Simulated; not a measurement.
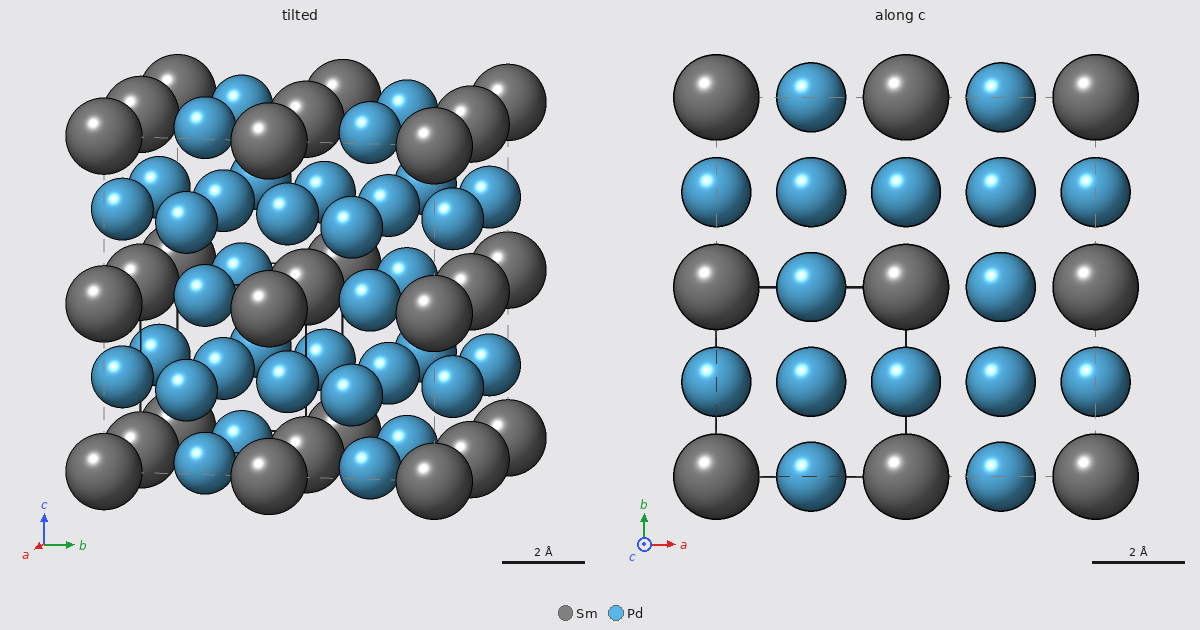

The figure gives a spheres-only picture of the atoms, viewed slightly off an axis and along the c axis. The conventional unit cell (solid box) is repeated to 2×2×2 cells.

Characterise what is shown.

It has the composition SmPd3. Space group Pm-3m (No. 221), lattice primitive cubic. The arrangement is known as Cu₃Au (L1₂) type. Content of the cell: 1 Sm, 3 Pd (Z = 1). Sm is linked to twelve Pd in a cuboctahedral arrangement at about 2.9 Å. Pd is linked to eight Pd and four Sm in a cuboctahedral arrangement (about 2.9 Å to Pd, 2.9 Å to Sm).

The model is a structure as deposited in the Crystallography Open Database, scaled to 101.8 % of the listed volume; its atoms and cell weren't optimised. A calculation with the program used it as input.

The run behind this (4 atoms in its input) took 1.9 min (wall time) on one thread (processor not recorded). The program was a development build.
